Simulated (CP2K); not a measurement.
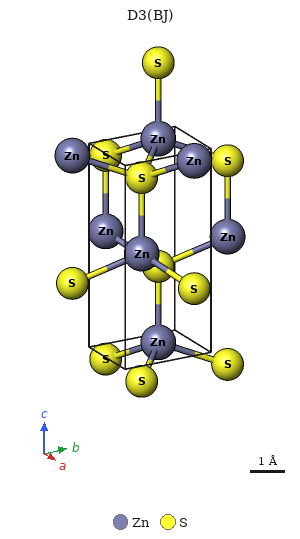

A crystal of ZnS (set up in P6_3mc), relaxed (cell and atoms) with several dispersion corrections. The picture shows the result with D3(BJ). Style: ball-and-stick. Shown: the cell of the calculation, slightly off an axis.

Computed with CP2K 2026.2: revPBE, GTH-PBE with UZH-DZVP basis. Set-up: k-point mesh 6 × 6 × 4; occupations fermi-dirac; smearing width 0.05 eV; optimiser BFGS; no spin polarisation.

```
dispersion correction  volume (Å³/atom)  a (Å)  c (Å)
               D3(BJ)            19.216  3.780  6.229
           D3(BJ)+ATM            19.281  3.784  6.236
                   D4                 ?      ?      ?
                   D3            19.255  3.788  6.210
                 none            20.759  3.867  6.382
```

**Fill in the missing row.**

With D4 the volume falls between D3 (19.255) and D3(BJ)+ATM (19.281). The calculation gives 19.275 Å³/atom (a = 3.784 Å, c = 6.232 Å). In order of volume: D3(BJ) < D3 < D4 ≈ D3(BJ)+ATM < none; the spread is 8.0 %.

Whether another phase lies lower wasn't checked.

Timing: 5 timed runs behind this (inputs of 4 atoms) took 3.2 to 5.4 min of wall time each (median 3.9 min), on 4 MPI ranks of Arm Neoverse V1. Of these: revPBE+D3 cell relaxation, 3.2 min; revPBE+D4 cell relaxation, 4.1 min. The times give a sense of scale, and aren't a controlled comparison. The hosts were shared with other jobs.
